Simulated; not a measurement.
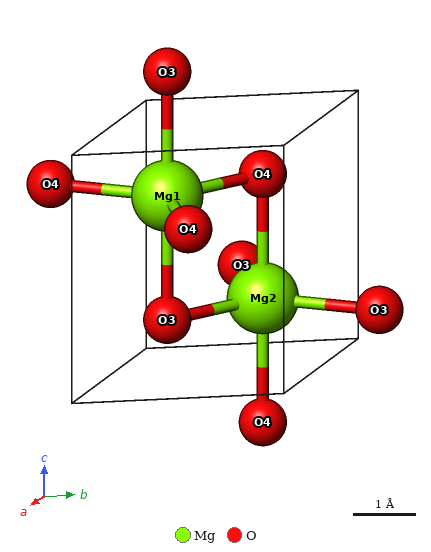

Reference structure: a symmetric starting cell of MgO. The picture is a ball-and-stick view of the cell of the calculation, seen slightly off an axis.

These are results of DFT PBE, scalar-relativistic, plane waves, PAW, not measurements. (plane-wave cutoff 420 eV; k-point mesh 9 × 9 × 6; occupations gaussian; smearing width 0.02 eV; no spin polarisation)

Change: The cell is strained by +6.7 % along c and +0.7 % across it (volume +8.1 %), the atoms keeping their fractional coordinates. No relaxation follows. The starting cell wasn't computed here and needn't be at equilibrium, so the pressure needn't be due to the change alone.

Input
```yaml
crystal:
  lattice:
    - [3.5102246873, 0.0, 0.0]
    - [-1.7551123437, 3.0399437522, 0.0]
    - [0.0, 0.0, 4.4573014951]
  atoms:
    - { symbol: Mg, position: [0.66666667, 0.33333333, 0.75] }
    - { symbol: Mg, position: [0.33333333, 0.66666667, 0.25] }
    - { symbol: O, position: [0.66666667, 0.33333333, 0.25] }
    - { symbol: O, position: [0.33333333, 0.66666667, 0.75] }
basis:
  ecutwfc: 420
kpoints:
  mp_grid: { grid: [9, 9, 6] }
hamiltonian:
  xc: pbe
scf:
  occupations: { method: gaussian, width: 0.02 }
output:
  forces: true
  stress: true
  eigenvalues: true
  populations: true
```

### What does the calculation give for the changed structure?

Among the bonded contacts that change: Mg–O 2.089 → 2.229 Å, Mg–O 2.013 → 2.027 Å. The space group stays P6_3/mmc (No. 194). The pressure is −4.6 GPa (not all of it need come from the change, since the unchanged cell can be under pressure at this level too). The principal stresses (compression positive) are −8.5 GPa along c and −2.7 GPa across it. All forces vanish by symmetry.

Drawn alike, the variant:

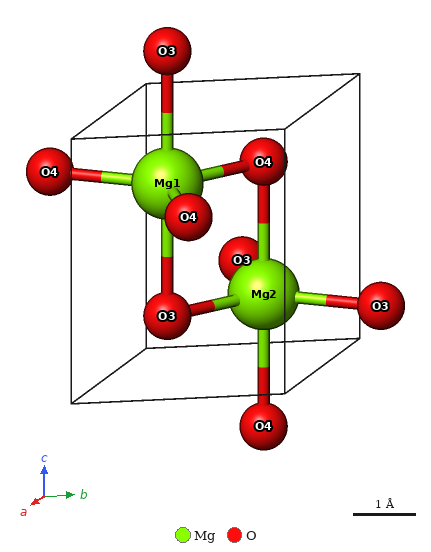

The PBE single point behind this (4 atoms in its input) took 3 s on one thread (processor not recorded). The program was a development build.
